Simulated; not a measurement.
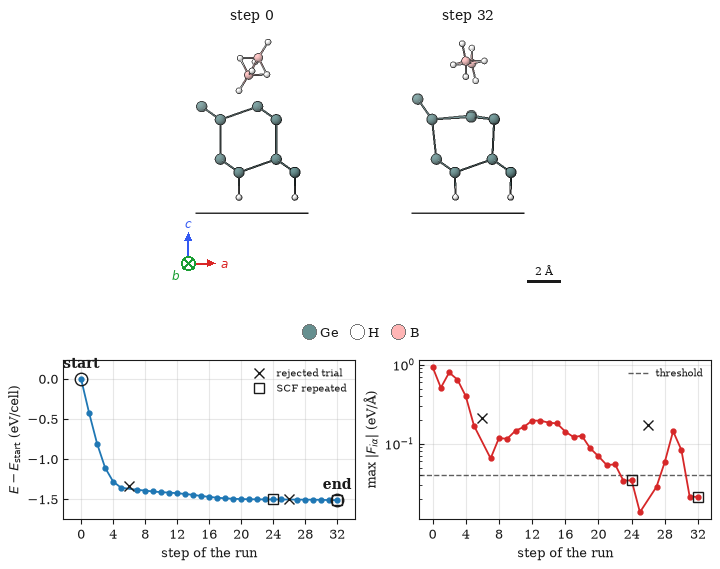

First and last geometry of a constrained relaxation of a slab of composition Ge8BH5 (cut from the Fd-3m phase), with the history of the run. A ball-and-stick model of the cell of the calculation, outlined in the plane, without the vacuum (origin shifted), seen along the b axis.

Case: 1 B2H6 a cell, tilted, over a hollow Ge-Ge site. The slab is the (1 1 1) face of Ge with B2H6 on it. 8 atoms are held fixed.

All numbers below come from DFT PBE+D3(BJ), scalar-relativistic, plane waves, PAW.

Input
```yaml
crystal:
  lattice:
    - [8.0601468099, 0.0, 0.0]
    - [-4.0300734049, 6.9802918956, 0.0]
    - [0.0, 0.0, 26.676376445]
  atoms:
    - { symbol: Ge, position: [0.6666666667, 0.3333333333, 0.3572449212] }
    - { symbol: Ge, position: [0.6666666667, 0.8333333333, 0.3572449212] }
    - { symbol: Ge, position: [0.1666666667, 0.3333333333, 0.3572449212] }
    - { symbol: Ge, position: [0.1666666667, 0.8333333333, 0.3572449212] }
    - { symbol: Ge, position: [0.5, 0.5, 0.3880825161] }
    - { symbol: Ge, position: [0.5, 0.0, 0.3880825161] }
    - { symbol: Ge, position: [0.0, 0.5, 0.3880825161] }
    - { symbol: Ge, position: [0.0, 0.0, 0.3880825161] }
    - { symbol: Ge, position: [0.0, 0.5, 0.4805274417] }
    - { symbol: Ge, position: [0.0, 0.0, 0.4805274417] }
    - { symbol: Ge, position: [0.5, 0.5, 0.4805274417] }
    - { symbol: Ge, position: [0.5, 0.0, 0.4805274417] }
    - { symbol: Ge, position: [0.8333333333, 0.6666666667, 0.5112093258] }
    - { symbol: Ge, position: [0.8333333333, 0.1666666667, 0.5112093258] }
    - { symbol: Ge, position: [0.3333333333, 0.6666666667, 0.5112093258] }
    - { symbol: Ge, position: [0.3333333333, 0.1666666667, 0.5112093258] }
    - { symbol: H, position: [0.6666666667, 0.3333333333, 0.2987245183] }
    - { symbol: H, position: [0.6666666667, 0.8333333333, 0.2987245183] }
    - { symbol: H, position: [0.1666666667, 0.3333333333, 0.2987245183] }
    - { symbol: H, position: [0.1666666667, 0.8333333333, 0.2987245183] }
    - { symbol: B, position: [0.8398104667, 1.0346018448, 0.6255277006] }
    - { symbol: B, position: [0.7533686404, 0.8367102154, 0.5848175238] }
    - { symbol: H, position: [0.6766549996, 0.8710555869, 0.6242156783] }
    - { symbol: H, position: [0.9165321688, 1.0002707602, 0.5861257975] }
    - { symbol: H, position: [0.810067754, 1.1616516983, 0.6158637194] }
    - { symbol: H, position: [0.9265124405, 1.0379787269, 0.6620244115] }
    - { symbol: H, position: [0.6666666667, 0.8333333333, 0.5483208129] }
    - { symbol: H, position: [0.7831113531, 0.709660362, 0.594481505] }
basis:
  ecutwfc: 420
kpoints:
  mp_grid: { grid: [3, 3, 1] }
hamiltonian:
  xc: pbe
  dispersion: d3bj
scf:
  occupations: { method: gaussian, width: 0.1 }
output:
  forces: true
  eigenvalues: true
  write_density: true
  write_potential: true
  elf: true
  volumetric_format: npy
relax:
  adjacent_minimum: "off"
  f_tol: 0.04
  max_steps: 100
  constraints: [{ sites: [0, 1, 2, 3, 4, 5, 6, 7] }]
efield:
  axis: 3
  dipole_correction: true
  ramp_width: 0.04
```

Command:
```bash
dft run input.yaml --threads 4 --pin off --max-ram 10240MiB --backend cpu --events-out ev --progress --plain --runs-dir out
```

### Did the run converge, and what did it change?

It converged. Over 28 accepted moves (32 points after the start) the energy falls by 1.508 eV per cell of the calculation. The largest force component left free by the constraints goes from 0.94 to 0.021 eV/Å. The line search rejected the trial steps at points 6, 26 of the run, counted from 0. 2 steps only repeated the SCF at the same geometry. The forces were under the threshold at step 23 (counted from 0), but the run went on from there. H28 moves most: 1.97 Å at 30° to the normal (+c side). By element the largest moves are H 1.97 Å, B 0.90 Å, Ge 0.67 Å. The lattice vectors keep their values. Near-neighbour distances that change, for instance: Ge11–Ge16 2.467 → 2.546 Å, Ge10–Ge16 2.467 → 2.542 Å, Ge7–Ge9 2.466 → 2.507 Å, Ge5–Ge11 2.466 → 2.503 Å. Bond angles that change, for instance: Ge5–Ge11–Ge13 109.4° → 87.3°, Ge6–Ge12–Ge14 109.4° → 89.5°, Ge8–Ge10–Ge13 109.4° → 91.9°.

```tsv
step	E − E(0), meV/atom	largest force component, eV/Å	note
0	0.00	0.9403	
1	-15.07	0.5119	
2	-28.76	0.7992	
3	-39.47	0.6490	
4	-45.62	0.4006	
5	-48.37	0.1687	
6	-47.61	0.2104	rejected
7	-49.27	0.0653	
8	-49.64	0.1180	
9	-50.04	0.1156	
10	-50.34	0.1466	
11	-50.54	0.1628	
12	-50.80	0.1966	
13	-51.15	0.1960	
15	-52.03	0.1810	
16	-52.43	0.1425	
17	-52.80	0.1216	
18	-53.07	0.1264	
19	-53.28	0.0877	
20	-53.41	0.0694	
22	-53.53	0.0548	
23	-53.57	0.0342	
24	-53.57	0.0344	same geometry, SCF repeated
25	-53.60	0.0136	
26	-53.58	0.1750	rejected
27	-53.64	0.0285	
29	-53.69	0.1442	
30	-53.75	0.0835	
31	-53.87	0.0213	
32	-53.87	0.0213	same geometry, SCF repeated
```

Limits of the set-up: the periodic images lie only 8.1 Å apart, so the values are limited by the cell's size.

Cost: the PBE+D3(BJ) relaxation behind this (28 atoms in its input) took 31 min of wall time on 4 threads of Arm Neoverse V1, with a peak memory of 4.3 GiB. The host was shared, so the time is rough. The program was a development build.
